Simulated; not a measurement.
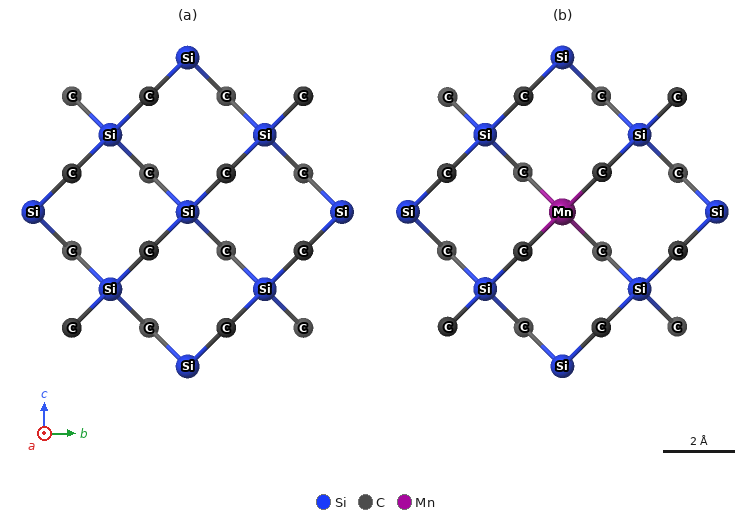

Left: perfect SiC. Right: the same region with one point defect, after relaxing the atoms in a supercell of 16 sites. A ball-and-stick model of the atoms within 5.0 Å of one point, in a slice 3.4 Å thick across the line of sight, seen along the a axis.

Computed with DFT PBE, scalar-relativistic, plane waves, PAW. Set-up: plane-wave cutoff 420 eV; k-point mesh 1 × 1 × 1; occupations gaussian; smearing width 0.01 eV; collinear spin. The cell is small and the k-mesh coarse, so the numbers are rough. The axes drawn are those of the host's conventional cell.

**What kind of defect was made?**

A silicon atom is replaced by manganese.

The charge state of the cell is 0.

**How does the lattice respond?**

In the host the Si atom has 4 C at 1.90 Å; the Mn atom ends with 4 C at 1.95 Å. Of the host's atoms, a silicon atom moves furthest from its site, by 0.06 Å. Relaxing the atoms from the host's sites lowers the energy by 0.43 eV. At a tolerance of 0.02 Å the relaxed supercell has space group F-43m.

Wall time of the runs with 16 atoms in the input, where recorded: PBE single point, 0.51 s; PBE relaxation, 4.9 s. They ran on 4 threads of Intel Xeon Platinum 8488C (Sapphire Rapids). The times give a sense of scale, and aren't a controlled comparison. The machines were shared with other jobs. The program was a development build.
